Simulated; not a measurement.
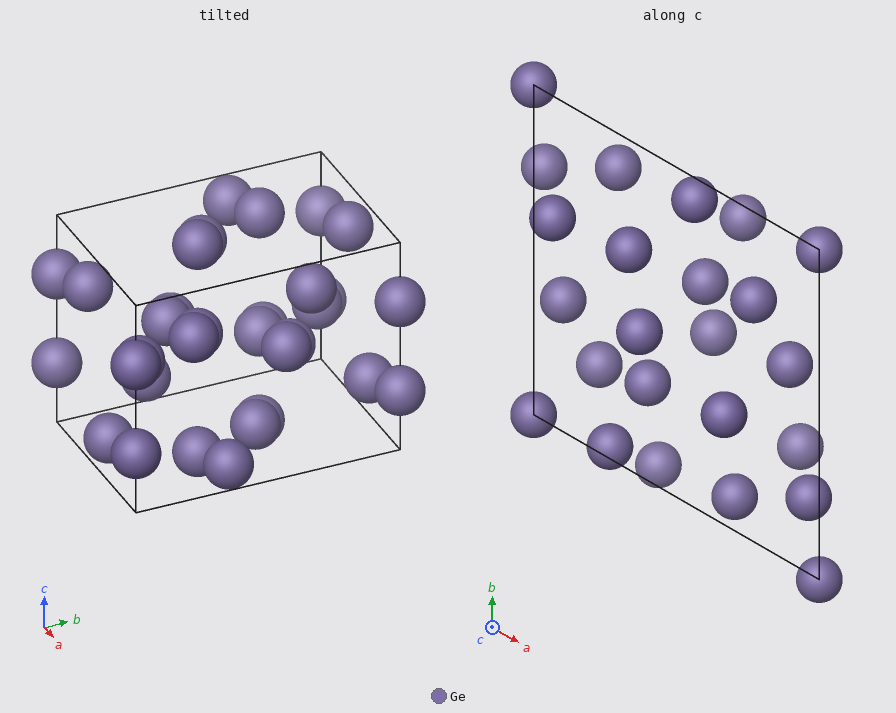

Spheres-only drawing of the structure, looking slightly off an axis and along the c axis. One conventional unit cell is framed, with atoms on its boundary repeated.

What structure is drawn here?

- The element is germanium.
- The space group is R-3 (No. 148); the lattice is rhombohedral (trigonal R).
- The cell holds 24 atoms.
- The Ge atoms are each bonded to four Ge.

Provenance: a structure listed in the Materials Project. Earlier steps of the study may have refined or changed the cell and positions. It went into a calculation with the program.

Timing: the PBE single point behind this (16 atoms in its input) took 1.8 min of wall time on 2 threads of AMD EPYC 7R43 (Zen 3), with a peak memory of 2.9 GiB. The host was shared, and the program was a development build.
